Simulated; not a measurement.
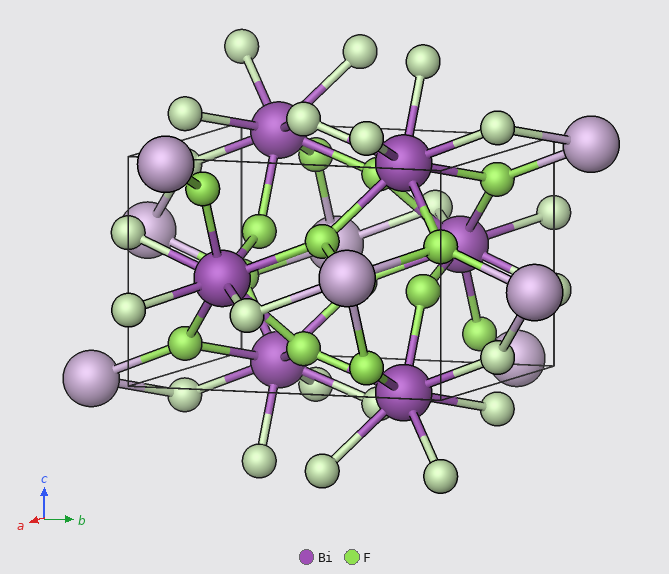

Shown here is a ball-and-stick view of the crystal, taken slightly off an axis. The frame is the conventional unit cell; atoms at its boundary are shown with their periodic copies. Atoms outside the box are added where they are bonded to one inside, in fainter colours.

Cell parameters: a = 6.561 Å, b = 7.015 Å, c = 4.841 Å, α = 90.00°, β = 90.00°, γ = 90.00°.

The composition is BiF$_{3}$.

Question: Assign the space group.

Answer: Pnma (No. 62), with Bi on 4c, F on 8d and F on 4c.

Question: What surrounds each Bi atom?

Answer: Eight F at about 2.3 to 2.4 Å.

Question: Is the bonded network molecular, chain-like, layered or three-dimensional?

Answer: The bonds build a three-dimensional framework.

The structure was taken from a structure as deposited in the Crystallography Open Database. The atoms were relaxed in a fixed cell with the program, DFT, PBE, plane-wave PAW, scalar-relativistic.

Run time: the run behind this (16 atoms in its input) took 96 s on 4 threads of Arm Neoverse N1, with a peak memory of 1.1 GiB. The host was shared, so the time is rough. The program was a development build.
